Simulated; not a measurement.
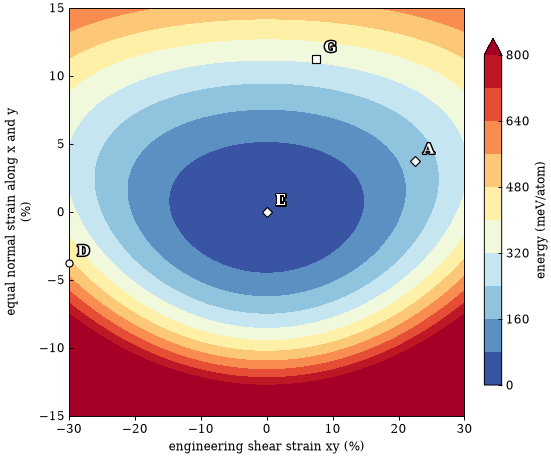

Al2O3 (Cmc2_1, No. 36; 10 atoms in the cell). 
- The energy is mapped over two homogeneous strains (x along [1 0 0], y along [0 1 0], z along [0 0 1] of the conventional cell).
- Coordinates scanned: (1) engineering shear strain xy; (2) equal normal strain along x and y.
- Nothing is relaxed (fractional coordinates fixed).
- The grid has 9 × 9 points; 45 points were computed and 36 follow by symmetry.
- Points are written as (first, second).
- Energies: meV/atom, counted from the lowest grid point.
- Method: DFT PBEsol, scalar-relativistic, plane waves, PAW. Settings: cutoff 520 eV, k-mesh 6×6×6, gaussian smearing 0.05 eV, no spin polarisation.

The picture shows filled contours, one colour for all values above the top of the scale, lettered points. Between grid points the surface is interpolated.

Question: Is A the lowest point of the computed grid?

Answer: No. A lies 191 meV/atom above the lowest grid point, which is at (0.0 %, 0.00 %).

Question: Which space group has the cell at each letter?

Answer: A: P2_1; D: P2_1; E: Cmc2_1; G: P2_1.

PAW datasets: the set soft_1.

The run behind this (10 atoms in its input) needed 2.5 min on 4 threads of AMD EPYC 9R45 (Zen 5). Launch command: `dft run input.yaml --threads 4 --pin off --max-ram 8192MiB --backend cpu --events-out ev --progress --plain --runs-dir out`. The host was shared, and the program was a development build.
